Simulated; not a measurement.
# Calculations on K20IF19

### Relaxation

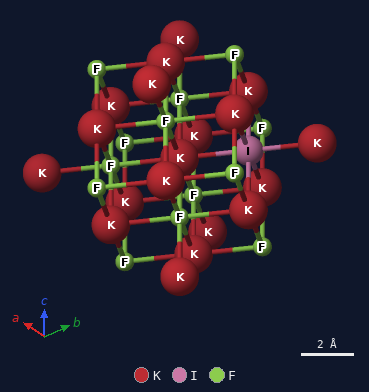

A defect cell of composition K₂₀IF₁₉, before the relaxation. A ball-and-stick model of the atoms within 5.8 Å of the atom that moves most (axes of the conventional cell (2 times the calculation's cell) (origin shifted)), seen from a free direction. Lengths and directions refer to the drawn axes.

Case: I on a F site (b), charge +0, atoms relaxed at the host's cell.

The calculation used DFT PBE, scalar-relativistic, plane waves, PAW.

The input:
```yaml
crystal:
  lattice:
    - [-2.7103322427, 5.4206644854, -8.1309967281]
    - [2.7103322427, 5.4206644854, 8.1309967281]
    - [8.1309967281, -5.4206644854, -2.7103322427]
  atoms:
    - { symbol: K, position: [0.65, 0.55, 0.7] }
    - { symbol: K, position: [0.2, 0.4, 0.6] }
    - { symbol: K, position: [0.1, 0.7, 0.8] }
    - { symbol: K, position: [0.8, 0.6, 0.4] }
    - { symbol: K, position: [0.35, 0.45, 0.3] }
    - { symbol: K, position: [0.7, 0.9, 0.6] }
    - { symbol: K, position: [0.25, 0.75, 0.5] }
    - { symbol: K, position: [0.6, 0.2, 0.8] }
    - { symbol: K, position: [0.15, 0.05, 0.7] }
    - { symbol: K, position: [0.95, 0.65, 0.1] }
    - { symbol: K, position: [0.5, 0.5, 0.0] }
    - { symbol: K, position: [0.85, 0.95, 0.3] }
    - { symbol: K, position: [0.05, 0.35, 0.9] }
    - { symbol: K, position: [0.4, 0.8, 0.2] }
    - { symbol: K, position: [0.75, 0.25, 0.5] }
    - { symbol: K, position: [0.3, 0.1, 0.4] }
    - { symbol: K, position: [0.0, 0.0, 0.0] }
    - { symbol: K, position: [0.55, 0.85, 0.9] }
    - { symbol: K, position: [0.9, 0.3, 0.2] }
    - { symbol: K, position: [0.45, 0.15, 0.1] }
    - { symbol: I, position: [0.75, 0.75, 0.0] }
    - { symbol: F, position: [0.3, 0.6, 0.9] }
    - { symbol: F, position: [0.2, 0.9, 0.1] }
    - { symbol: F, position: [0.9, 0.8, 0.7] }
    - { symbol: F, position: [0.45, 0.65, 0.6] }
    - { symbol: F, position: [0.8, 0.1, 0.9] }
    - { symbol: F, position: [0.35, 0.95, 0.8] }
    - { symbol: F, position: [0.7, 0.4, 0.1] }
    - { symbol: F, position: [0.25, 0.25, 0.0] }
    - { symbol: F, position: [0.05, 0.85, 0.4] }
    - { symbol: F, position: [0.6, 0.7, 0.3] }
    - { symbol: F, position: [0.95, 0.15, 0.6] }
    - { symbol: F, position: [0.15, 0.55, 0.2] }
    - { symbol: F, position: [0.5, 0.0, 0.5] }
    - { symbol: F, position: [0.85, 0.45, 0.8] }
    - { symbol: F, position: [0.4, 0.3, 0.7] }
    - { symbol: F, position: [0.1, 0.2, 0.3] }
    - { symbol: F, position: [0.65, 0.05, 0.2] }
    - { symbol: F, position: [0.0, 0.5, 0.5] }
    - { symbol: F, position: [0.55, 0.35, 0.4] }
  host:
    lattice:
      - [0.0, 2.7103322427, 2.7103322427]
      - [2.7103322427, 0.0, 2.7103322427]
      - [2.7103322427, 2.7103322427, 0.0]
    atoms:
      - { symbol: K, position: [0.0, 0.0, 0.0] }
      - { symbol: F, position: [0.5, 0.5, 0.5] }
basis:
  ecutwfc: 420
  xc_grid: 2
kpoints:
  mp_grid: { grid: [2, 2, 2], shift: [0.5, 0.5, 0.5] }
hamiltonian:
  xc: pbe
scf:
  occupations: { method: gaussian, width: 0.01 }
output:
  forces: true
  stress: false
  eigenvalues: true
  charged_corrections:
    defect_position: [0.75, 0.75, 0.0]
    epsilon: [[6.5394, 0.0, 0.0], [0.0, 6.5394, 0.0], [0.0, 0.0, 6.5394]]
relax:
  adjacent_minimum: "off"
  f_tol: 0.025
  max_steps: 45
```

Run as
```bash
dft run input.yaml --threads 4 --pin off --max-ram 6144MiB --backend cpu --events-out ev --progress --plain --runs-dir out
```

### Where does the relaxation end?

Over 4 geometry steps the energy falls by 3.057 eV per cell of the calculation. The largest force component goes from 3.1 to 0.025 eV/Å. The largest moves, 0.40 Å, are those of K1, K10, K12 and K18. K18 goes along [1 −2 0]. Largest moves by element: K 0.40 Å, F 0.18 Å. I stays in place. The cell doesn't change. Some distances before and after: K10–I21 2.710 → 3.107 Å, K18–K20 3.833 → 3.481 Å, K11–I21 2.710 → 3.035 Å, K12–K15 3.833 → 3.587 Å. Bond angles that change, for instance: K12–F38–K18 90.0° → 105.5°, F25–K18–F38 180.0° → 164.5°, F22–K18–F26 180.0° → 167.1°. The run took about 90 core-seconds on a shared host.

After the run, drawn alike:

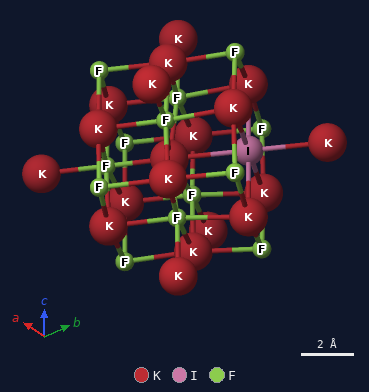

### Relaxation

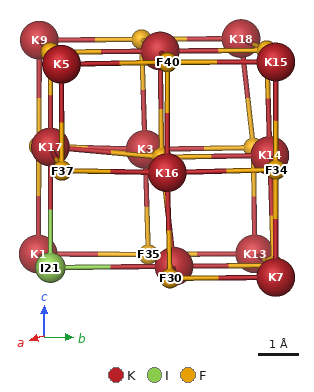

Starting structure of a defect cell of composition K20IF19 (cell charge +1). The picture is a ball-and-stick view of the atoms within 5.0 Å of the atom that moves most (axes of the conventional cell (2 times the calculation's cell)), seen slightly off an axis. Lengths and directions refer to the drawn axes.

Case: I on a F site (b), charge +1, atoms relaxed at the host's cell.

The calculation used DFT PBE, scalar-relativistic, plane waves, PAW.

Settings: plane-wave cutoff 420 eV; k-point mesh 2 × 2 × 2; occupations gaussian; smearing width 0.01 eV; mesh shifted by (0.5, 0.5, 0.5); collinear spin; atoms relaxed in a fixed cell; force threshold 0.025 eV/Å; at most 45 steps.

```
K I F
1.0
    -2.71033    5.42066   -8.13100
     2.71033    5.42066    8.13100
     8.13100   -5.42066   -2.71033
K I F
20 1 19
Direct
  0.63308 0.52189 0.65497
  0.20932 0.41183 0.61047
  0.08817 0.69864 0.79748
  0.80136 0.59885 0.38953
  0.35443 0.45249 0.30692
  0.69864 0.90115 0.61047
  0.25000 0.75000 0.50000
  0.59885 0.20932 0.79748
  0.14557 0.04751 0.69308
  0.97811 0.63308 0.11120
  0.47006 0.47006 0.00000
  0.86692 0.97811 0.34503
  0.04751 0.35443 0.90194
  0.41183 0.80136 0.20252
  0.75000 0.25000 0.50000
  0.29068 0.08817 0.38953
  0.02994 0.02994 0.00000
  0.52189 0.86692 0.88880
  0.90115 0.29068 0.20252
  0.45249 0.14557 0.09806
  0.75000 0.75000 0.00000
  0.29173 0.60276 0.90134
  0.20827 0.89724 0.09866
  0.89724 0.79858 0.68897
  0.44613 0.65255 0.59868
  0.79858 0.10961 0.90134
  0.33638 0.95634 0.79272
  0.70142 0.39039 0.09866
  0.25000 0.25000 0.00000
  0.05387 0.84745 0.40132
  0.60276 0.70142 0.31103
  0.95634 0.16362 0.61997
  0.16362 0.54366 0.20728
  0.50000 0.00000 0.50000
  0.84745 0.44613 0.79359
  0.39039 0.29173 0.68897
  0.10961 0.20827 0.31103
  0.65255 0.05387 0.20641
  0.00000 0.50000 0.50000
  0.54366 0.33638 0.38003
```

**Where does the relaxation end?**

Over 1 accepted move (2 points after the start) the energy falls by 0.141 eV per cell of the calculation. Largest force component: 0.33 eV/Å at the start, 0.024 eV/Å at the end. The line search rejected the trial step at point 1 of the run, counted from 0. The largest moves, 0.073 Å, are those of 8 atoms (F22, F23, F24, F26 and others). F23 goes along [1 −2 −2]. By element the largest moves are F 0.073 Å, K 0.044 Å. I stays in place. The cell doesn't change. Near-neighbour distances that change, for instance: K17–F23 2.811 → 2.762 Å, K13–F22 2.673 → 2.717 Å, K15–F38 2.655 → 2.698 Å, K10–I21 3.107 → 3.150 Å. Bond angles that change, for instance: K3–F23–K16 172.9° → 176.8°, K10–F23–K17 102.3° → 106.1°, K10–F23–K20 174.3° → 170.7°.

The end point in the same view:

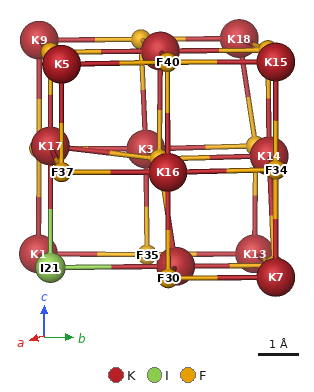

Limits of the set-up: the cell is charged, on a uniform background, and energies carry no finite-size correction.

### Defect

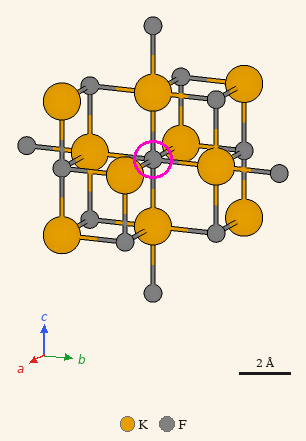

Perfect KF. Style: ball-and-stick. Shown: the atoms within 6.0 Å of one point, in a slice 5.0 Å thick across the line of sight, slightly off an axis.

All numbers below come from an electronic-structure code, DFT PBE, scalar-relativistic, plane waves, PAW. Settings: plane-wave cutoff 420 eV; k-point mesh 2 × 2 × 2; occupations gaussian; smearing width 0.01 eV; mesh shifted by (0.5, 0.5, 0.5); no spin polarisation. The cell is small and the k-mesh coarse, so the numbers are rough. The axes drawn are those of the host's conventional cell.

A fluorine atom is replaced by iodine at the ringed place, in charge state 0. The supercell has 40 sites, and the atoms are relaxed at the host's cell.

> How do the neighbours respond?

In the host the F atom has 6 K at 2.71 Å; the I atom ends with 6 K at 3.03 to 3.11 Å. Of the host's atoms, a potassium atom moves furthest from its site, by 0.40 Å. Relaxing the atoms from the host's sites lowers the energy by 3.06 eV. At a tolerance of 0.02 Å the relaxed supercell has space group I4/m.

The relaxed defect, seen from the same direction:

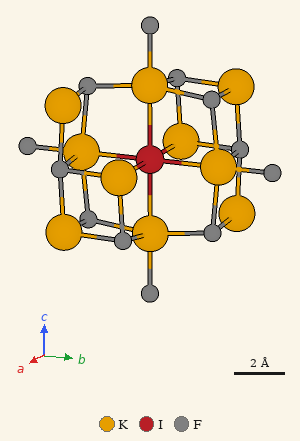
